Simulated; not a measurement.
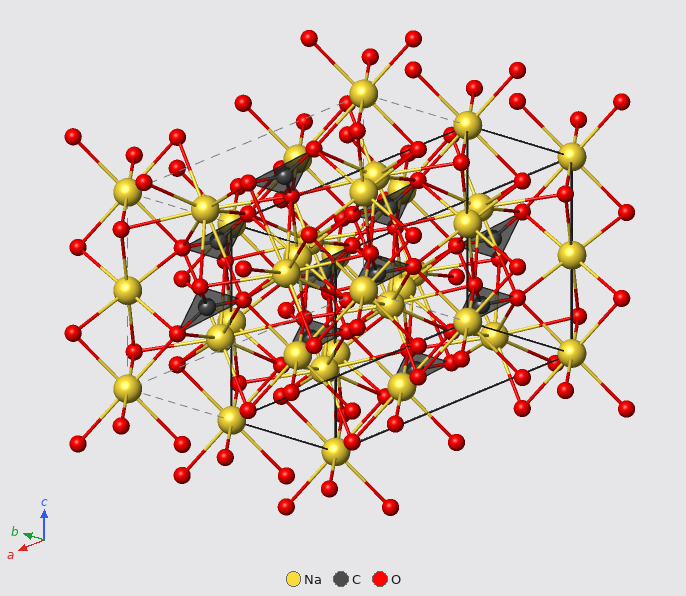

We look at a polyhedral model of the crystal from a general direction. The conventional unit cell (solid box) is repeated to 1×2×1 cells. Some atoms of the next cells are drawn as well.

Na₂CO₃, space group C2/m (No. 12), a = 8.78 Å, b = 5.17 Å, c = 5.92 Å, α = 90.00°, β = 101.87°, γ = 90.00°.

All computed values are from DFT, PAW plane waves, r2SCAN. Settings: E_cut = 500 eV, k-points about 0.35 Å⁻¹ apart, cold smearing of 0.041 eV, no spin polarisation.

**What is the electronic character?**

An insulator at this level, with a gap of 4.79 eV on the k-mesh (the true edges may lie between mesh points, so the gap can be somewhat smaller).

**State the hydrostatic pressure.**

The computed pressure is 9.7 GPa (compressed: it would expand). The stress isn't hydrostatic: its largest component is 17.2 GPa in size.

Shown is a measured structure from the Crystallography Open Database, scaled to 96.0 % of the listed volume, as it stood before any relaxation. A calculation with the program used it as input.

At this level of theory the cell isn't at rest (compressed, at 10 GPa and force components up to 3.1 eV/Å), so its distances can differ from those at equilibrium, the more so the softer the solid.

The run behind this (12 atoms in its input) took 43 s of wall time on one thread of Arm Neoverse V2, with a peak memory of 0.78 GiB. Launch command: `dft run input.yaml --threads 1 --pin off --max-ram 2560MiB --backend cpu --events-out ev --progress --plain --runs-dir out`. The host was shared, so the time is rough. The program was a development build.
